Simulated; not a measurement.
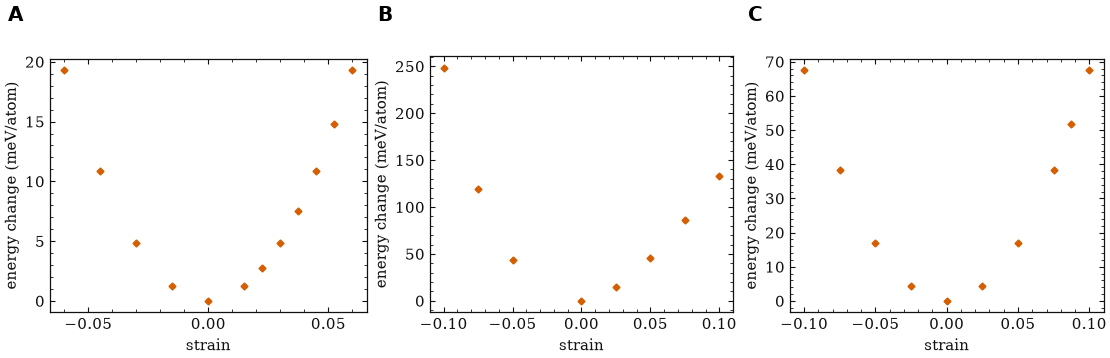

Each panel shows the energy change against strain for one of these solids: Pt, Im-3m (No. 229), 15.9 Å³/atom, strain pattern [0, 0, 0, 0, 0, 1]; W, Pm-3n (No. 223), 16.1 Å³/atom, strain pattern [0, 0, 0, 1, 0, 0]; ZrS, Fm-3m (No. 225), 18.1 Å³/atom, strain pattern [0, 1, 0, 0, 0, 0].

Calculation: homogeneous strain of a crystal along one Voigt pattern with engineering shear, fractional coordinates fixed, by plane-wave density functional theory with PAW datasets, free energies less that of the undisturbed cell, pressure positive in compression; scalar-relativistic. Level: r2SCAN, no spin polarisation.

Which panel belongs to which solid?

A is W (energy change from 0.00 meV/atom to 19.30 meV/atom); B is ZrS (energy change from 0 meV/atom to 249 meV/atom); C is Pt (energy change from 0.00 meV/atom to 67.50 meV/atom).

For Pt, limits of the calculation: reference crystal is not relaxed.

For ZrS, limits of the calculation: reference crystal is not relaxed.

Timing: 22 of the runs behind this (r2SCAN single point) took 18 s to 2.1 min of wall time each (median 84 s), on 1 to 2 threads of AMD EPYC (Zen 3) or Intel Xeon at 2.5 GHz (Skylake/Cascade Lake). The hosts were shared, so the times are rough. The program was a development build.
